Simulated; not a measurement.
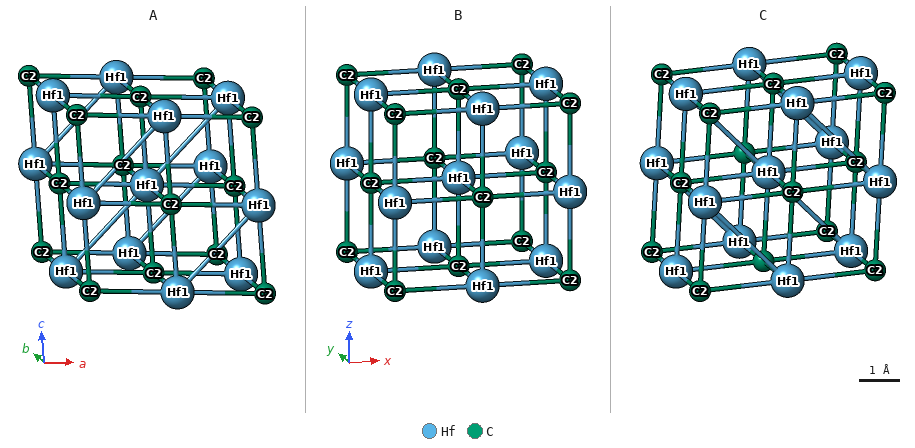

A scan of crystalline HfC (Fm-3m) along one coordinate. x, y and z are the Cartesian axes of the input. The picture is a ball-and-stick view of the conventional cell (4 times the calculation's cell), seen slightly off an axis. Lengths and directions refer to the drawn axes.

Theory: DFT PBEsol, scalar-relativistic, plane waves, PAW. (plane-wave cutoff 420 eV; k-point mesh 18 × 18 × 18; occupations gaussian; smearing width 0.15 eV; no spin polarisation). Energies (free energies at the smearing named) are counted from the cell as listed in its source, which wasn't relaxed.

Q: What is being scanned?

A: The cell is strained in shear in the xz plane, with the atoms kept at their fractional coordinates. In the frames the strain is −0.15 (A), 0.00 (B), 0.1125 (C). Their energies are 145.4 meV/atom, 0.0 meV/atom, 82.2 meV/atom.

Run times: 9 of the runs behind this (PBEsol single point; inputs of 2 atoms) needed 8.2 to 30 s of wall time each (median 21 s), on one thread of Arm Neoverse V1. The hosts were shared with other jobs. The program was a development build.
